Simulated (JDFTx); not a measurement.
## HfN: single-point calculation at one volume of an equation of state

System: HfN (2 atoms in the cell).
Method: Kohn-Sham DFT of a periodic cell, PBE, PseudoDojo-SR-PBE-0.5-standard, no spin polarisation (JDFTx 1.7.0 (patched build)).

The structure derives from an entry of the Crystallography Open Database. It belongs to a series of runs on one base structure; here: volume scaled by 1.02.

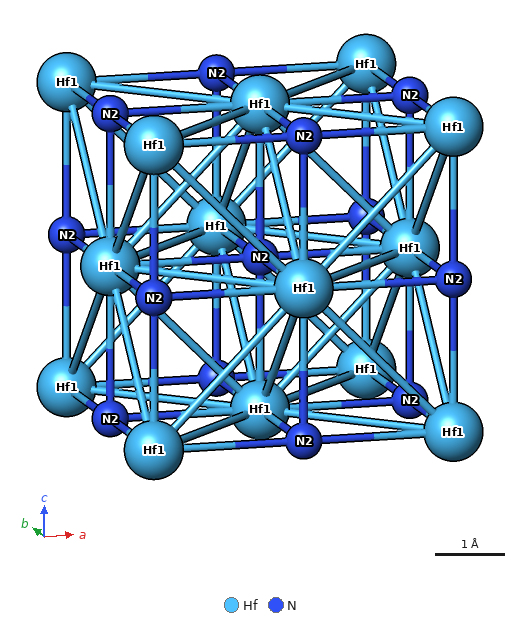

Figure 1. The input geometry (ball-and-stick view of the cell 4 times as large as that of the calculation, set on its symmetry axes, seen slightly off an axis; atoms are numbered from 1 in the order of the input). Near neighbours in the crystal (not all of them lie inside the picture): Hf has 12 Hf at 3.21 Å and 6 N at 2.27 Å; N has 6 Hf at 2.27 Å.

**Summary**

| quantity | value |
| --- | --- |
| outcome | converged |
| space group (tolerance 0.01 Å) | Fm-3m (225) |
| electrons treated | 17 |
| free energy | −1637.7568 eV |
| Fermi energy | 18.511 eV |
| gap on the k-point mesh | none (metallic) |
| pressure | 0.41 GPa |
| largest force (length of the vector) | under 0.001 eV/Å |
| hardware | 1 thread of AMD EPYC (Zen 5), 16 GiB of memory available, shared host |
| wall time | 21 s |
| peak memory | 0.11 GiB |

**Remarks**

Spin–orbit coupling is left out, which matters for Hf. The cell holds an odd number of electrons but the run has no spin polarisation.

**Input file**
```
lattice \
    0.0000000000     4.2914562192     4.2914562192 \
    4.2914562192     0.0000000000     4.2914562192 \
    4.2914562192     4.2914562192     0.0000000000
coords-type Lattice
ion Hf     0.0000000000     0.0000000000     0.0000000000 1
ion N      0.5000000000     0.5000000000     0.5000000000 1

ion-species pseudo/Hf.upf
ion-species pseudo/N.upf
elec-cutoff 42
elec-ex-corr gga-PBE
kpoint-folding 10 10 10
elec-smearing Fermi 0.0018374661
elec-n-bands 14
electronic-SCF nIterations 100 energyDiffThreshold 1e-08
electronic-minimize nIterations 30 energyDiffThreshold 1e-7
forces-output-coords Cartesian

dump-name run.$VAR
dump End Ecomponents EigStats BandEigs Kpoints Forces Stress ElecDensity Dtot KEdensity
```

Launch command:
```bash
jdftx -c 1 -i HfN.in -o HfN.out
```

**Log**
```
*************** JDFTx 1.7.0 (patched build) ***************

Input parsed successfully to the following command list (including defaults):
[... the input with its defaults ...]

---------- Setting up symmetries ----------

Found 48 point-group symmetries of the bravais lattice
Found 48 space-group symmetries with basis
Applied RMS atom displacement 0 bohrs to make symmetries exact.

---------- Initializing the Grid ----------
R =
[            0      4.29146      4.29146  ]
[      4.29146            0      4.29146  ]
[      4.29146      4.29146            0  ]
unit cell volume = 158.068
G =
[  -0.732057   0.732057   0.732057  ]
[   0.732057  -0.732057   0.732057  ]
[   0.732057   0.732057  -0.732057  ]
Minimum fftbox size, Smin = [  36  36  36  ]
Chosen fftbox size, S = [  36  36  36  ]

---------- Exchange Correlation functional ----------
Initalized PBE GGA exchange.
Initalized PBE GGA correlation.

---------- Setting up pseudopotentials ----------
Width of ionic core gaussian charges (only for fluid interactions / plotting) set to 0

Reading pseudopotential file 'pseudo/Hf.upf':
  'Hf' pseudopotential, 'PBE' functional
  Generated using ONCVPSP code by D. R. Hamann
  12 valence electrons, 4 orbitals, 8 projectors, 1001 radial grid points, with lMax = 3
    5S    l: 0   occupation:  2.0   eigenvalue: -2.462799
    5P    l: 1   occupation:  6.0   eigenvalue: -1.307320
    5D    l: 2   occupation:  2.0   eigenvalue: -0.098817
    6S    l: 0   occupation:  2.0   eigenvalue: -0.187732
  Core radius for overlap checks: 2.38 bohrs.

Reading pseudopotential file 'pseudo/N.upf':
  'N' pseudopotential, 'PBE' functional
  Generated using ONCVPSP code by D. R. Hamann
  5 valence electrons, 2 orbitals, 4 projectors, 1001 radial grid points, with lMax = 1
    2S    l: 0   occupation:  2.0   eigenvalue: -0.682907
    2P    l: 1   occupation:  3.0   eigenvalue: -0.260548
  Core radius for overlap checks: 1.31 bohrs.

Initialized 2 species with 2 total atoms.

Folded 1 k-points by 10x10x10 to 1000 k-points.

---------- Setting up k-points, bands, fillings ----------
Reduced to 47 k-points under symmetry.
Computing the number of bands and number of electrons
Calculating initial fillings.
nElectrons:  17.000000   nBands: 14   nStates: 47

----- Setting up reduced wavefunction bases (one per k-point) -----
average nbasis = 2055.061 , ideal nbasis = 2055.001

---------- Setting up ewald sum ----------
Optimum gaussian width for ewald sums = 1.949105 bohr.
Real space sum over 1331 unit cells with max indices [  5  5  5  ]
Reciprocal space sum over 2197 terms with max indices [  6  6  6  ]

---------- Allocating electronic variables ----------
Initializing wave functions:  linear combination of atomic orbitals
Hf pseudo-atom occupations:   s ( 2 2 )  p ( 6 )  d ( 2 )
N pseudo-atom occupations:   s ( 2 )  p ( 3 )
	FillingsUpdate:  mu: +0.727865911  nElectrons: 17.000000
LCAOMinimize: Iter:   0  F: -59.9684199979773993  |grad|_K:  9.198e-03  alpha:  1.000e+00
	FillingsUpdate:  mu: +0.705316542  nElectrons: 17.000000
LCAOMinimize: Iter:   1  F: -60.1183668798967616  |grad|_K:  3.506e-03  alpha:  2.227e-01  linmin: -3.867e-01  cgtest:  8.794e-01
LCAOMinimize: Encountered beta<0, resetting CG.
[... 10 lines of inner loops ...]
	FillingsUpdate:  mu: +0.701970287  nElectrons: 17.000000
LCAOMinimize: Iter:   7  F: -60.1385054904118661  |grad|_K:  1.917e-08  alpha:  8.156e-01  linmin: -1.315e-02  cgtest:  4.357e-02
LCAOMinimize: Encountered beta<0, resetting CG.
LCAOMinimize: Converged (|Delta F|<1.000000e-06 for 2 iters).

-------- Electronic minimization -----------
Will mix electronic density at each iteration.
	FillingsUpdate:  mu: +0.701970287  nElectrons: 17.000000
	FillingsUpdate:  mu: +0.686319928  nElectrons: 17.000000
SCF: Cycle:  0   F: -60.182380818391074   dF: -4.388e-02   |Residual|: 7.839e-02   |deigs|: 1.732e-02
	FillingsUpdate:  mu: +0.682503618  nElectrons: 17.000000
SCF: Cycle:  1   F: -60.186012500014307   dF: -3.632e-03   |Residual|: 2.317e-02   |deigs|: 8.434e-03
	FillingsUpdate:  mu: +0.681338798  nElectrons: 17.000000
SCF: Cycle:  2   F: -60.186409853667456   dF: -3.974e-04   |Residual|: 1.341e-02   |deigs|: 4.071e-03
	FillingsUpdate:  mu: +0.680130694  nElectrons: 17.000000
SCF: Cycle:  3   F: -60.186450745450585   dF: -4.089e-05   |Residual|: 2.201e-03   |deigs|: 2.574e-03
	FillingsUpdate:  mu: +0.680371354  nElectrons: 17.000000
SCF: Cycle:  4   F: -60.186451723270764   dF: -9.778e-07   |Residual|: 1.056e-03   |deigs|: 5.808e-04
	FillingsUpdate:  mu: +0.680265865  nElectrons: 17.000000
SCF: Cycle:  5   F: -60.186452189314529   dF: -4.660e-07   |Residual|: 2.067e-04   |deigs|: 2.268e-04
	FillingsUpdate:  mu: +0.680271895  nElectrons: 17.000000
SCF: Cycle:  6   F: -60.186452212118638   dF: -2.280e-08   |Residual|: 1.122e-04   |deigs|: 2.517e-05
	FillingsUpdate:  mu: +0.680283599  nElectrons: 17.000000
SCF: Cycle:  7   F: -60.186452218159936   dF: -6.041e-09   |Residual|: 2.102e-05   |deigs|: 2.770e-05
	FillingsUpdate:  mu: +0.680283427  nElectrons: 17.000000
SCF: Cycle:  8   F: -60.186452218807020   dF: -6.471e-10   |Residual|: 1.300e-05   |deigs|: 1.586e-05
SCF: Converged (|Delta E|<1.000000e-08 for 2 iters).

Setting wave functions to eigenvectors of Hamiltonian

# Stress tensor in Cartesian coordinates [Eh/a0^3]:
[ -1.38211e-05            0            0  ]
[            0 -1.38211e-05            0  ]
[            0            0 -1.38211e-05  ]

# Ionic positions in lattice coordinates:
ion Hf   0.000000000000000   0.000000000000000   0.000000000000000 1
ion N   0.500000000000000   0.500000000000000   0.500000000000000 1

# Forces in Cartesian coordinates:
force Hf   0.000000000000000   0.000000000000000  -0.000000000000000 1
force N  -0.000000000000000   0.000000000000000  -0.000000000000000 1

# Energy components:
   Eewald =      -52.7565464058106031
       EH =        6.8932746912555922
     Eloc =      -27.0523093401838750
      Enl =        1.7607964451186167
      Exc =      -17.4071930915760831
 Exc_core =        6.7259390124009251
       KE =       21.6498284416171671
-------------------------------------
     Etot =      -60.1862102471782592
       TS =        0.0002419716287621
-------------------------------------
        F =      -60.1864522188070197

IonicMinimize: Iter:   0  F: -60.186452218807020  |grad|_K:  2.384e-41
IonicMinimize: Converged (|grad|_K<1.000000e-04).

#--- Lowdin population analysis ---
# oxidation-state Hf +0.734
# oxidation-state N -0.682

Dumping 'run.eigStats' ...
	eMin: -1.629242 at state 0 ( [ +0.000000 +0.000000 +0.000000 ] spin 0 )
	HOMO: +0.678579 at state 25 ( [ +0.000000 +0.300000 -0.400000 ] spin 0 )
	mu  : +0.680283
	LUMO: +0.680804 at state 14 ( [ +0.000000 +0.100000 -0.100000 ] spin 0 )
	eMax: +1.063815 at state 26 ( [ +0.000000 +0.300000 -0.300000 ] spin 0 )
	HOMO-LUMO gap: +0.002224
	Optical gap  : +0.048960 at state 6 ( [ +0.000000 +0.100000 +0.100000 ] spin 0 )
Done!
```
